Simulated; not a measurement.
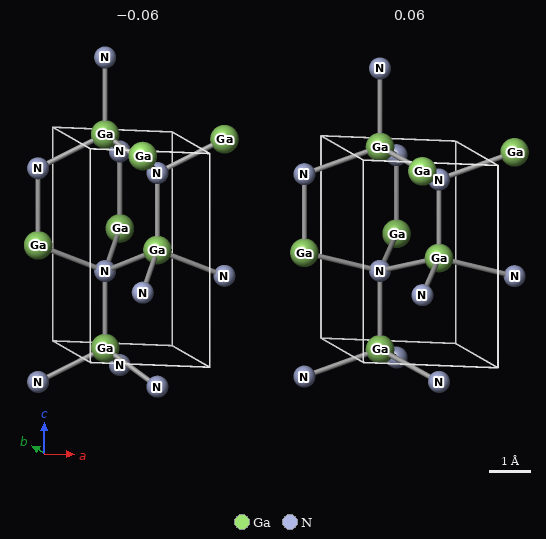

A crystal of GaN (set up in P6_3mc), under biaxial strain in the a–b plane (c and atoms relaxed), with energies (extrapolated to zero smearing) counted from the relaxed crystal, which is the row at zero. The picture shows the first and the last member. The picture is a ball-and-stick view of the cell of the calculation, seen slightly off an axis.

Computed with an electronic-structure code: DFT PBE, scalar-relativistic, plane waves, PAW. Set-up: plane-wave cutoff 420 eV; k-point mesh 12 × 12 × 6; occupations gaussian; smearing width 0.02 eV; no spin polarisation; force threshold 0.008 eV/Å.

```tsv
strain	energy (meV/atom)	a (Å)	c (Å)	band gap (eV)
−0.06	120.17	3.025	5.391	1.71
−0.04	?	?	?	?
−0.02	12.33	3.154	5.291	1.79
0.0	0.00	3.218	5.243	1.71
0.02	11.24	3.283	5.197	1.47
0.04	42.72	3.347	5.151	1.20
0.06	91.27	3.411	5.105	0.95
```

### One row is withheld. What does the calculation give there?

A parabola through three neighbouring rows (−0.06, −0.02, 0.0) gives, with Lagrange weights, (0.3333)(120.17) + (1.0000)(12.33) + (−0.3333)(0.00) = 52.38 meV/atom. The calculation gives 51.37 meV/atom (a = 3.090 Å, c = 5.340 Å). The estimate is 1.01 meV/atom too high. For the gap a parabola through the rows −0.06, −0.02, 0.0 gives 1.79 eV, and the calculation 1.79 eV (semilocal gaps, lower than measured ones as a rule). From the first member to the last: Ga–N 1.901 → 2.051 Å, Ga–N 1.944 → 1.981 Å.

The whole series:

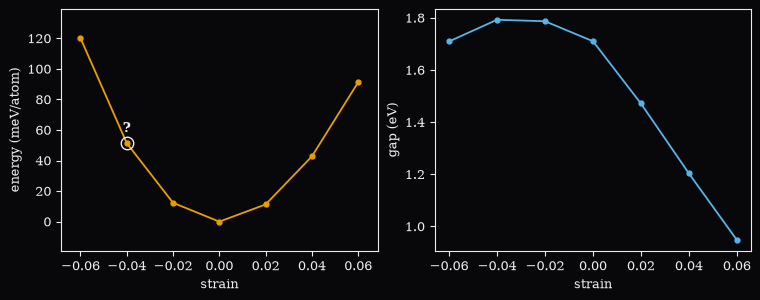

Whether another phase lies lower wasn't checked.

Wall times with 4 atoms in the input, where recorded: PBE single point, 3 s on one thread of Intel Xeon 6975P-C (Granite Rapids); PBE cell relaxation (6 runs), 57 to 77 s each on one thread of Arm Neoverse V2. Launch command: `dft run input.yaml --threads 1 --pin off --max-ram 2560MiB --backend cpu --events-out ev --progress --plain --runs-dir out`. Each time covers all that its run computed. The hosts were shared, and the program was a development build.
